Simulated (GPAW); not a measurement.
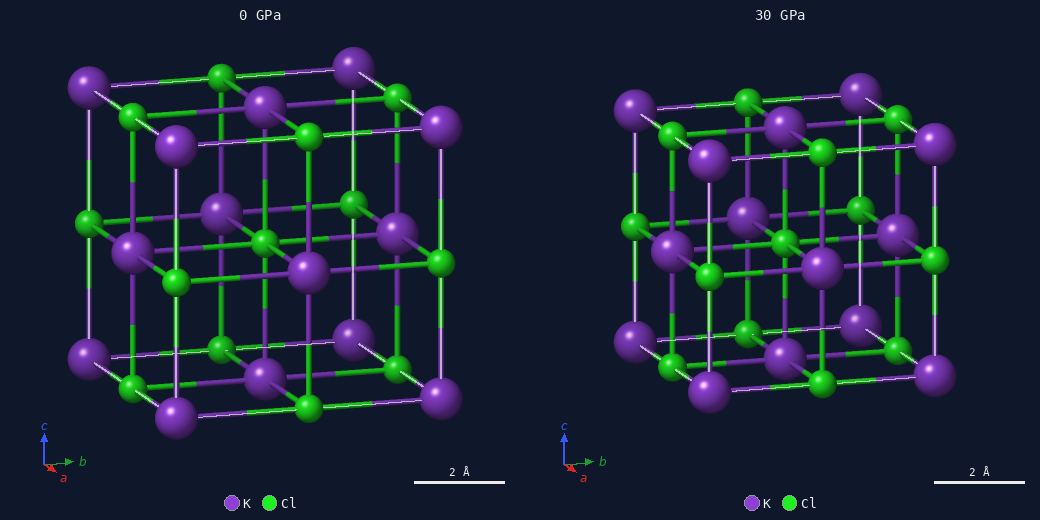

KCl, rock salt (NaCl type), space group Fm-3m (No. 225), relaxed (cell and atoms) under a series of hydrostatic pressures; the conventional cell is drawn at the lowest and the highest, to one scale (sticks follow a distance rule). The start was a structure as deposited in the Crystallography Open Database.

Alike in all runs: GPAW 26.7.0; functional PBEsol; potentials PAW data sets generated in the run's folder for this functional; cutoff 600 eV; k mesh 7 × 7 × 7 on the run's cell of 2 atoms; occupations fermi-dirac, width 0.05 eV; no spin polarisation; no spin-orbit coupling.

| pressure (GPa) | volume (Å³/atom) | a (Å) |
| --- | --- | --- |
| 0.0 | 30.257 | 6.232 |
| 1.9 | 27.867 | 6.064 |
| 5.0 | 25.493 | 5.886 |
| 10.0 | 23.110 | 5.697 |
| 20.0 | ? | ? |
| 30.0 | 18.694 | 5.308 |

Question: Fit a third-order Birch-Murnaghan equation to the rows given and use it to fill in the volume that is left out.

Answer: The fit gives V0 = 30.29 Å³/atom, B0 = 19 GPa and B0′ = 4.8, which puts the volume at 20.0 GPa at 20.36 Å³/atom. The run gave volume 20.373 Å³/atom; a 5.462 Å.

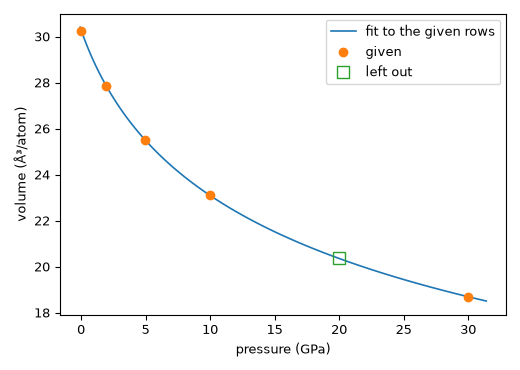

Volume against pressure, with the fit. The structure was kept in its own symmetry, so a change to another phase within this range wouldn't be seen. The gaps aren't listed, since this mesh can miss the band edges.

Caveat: the grids may change between steps.

Time and hardware: 6 timed runs behind this (PBEsol cell relaxation; inputs of 2 atoms) took 88 s to 2.4 min of wall time each (median 1.8 min), on one thread of AMD EPYC 7571. The hosts were shared with other jobs.
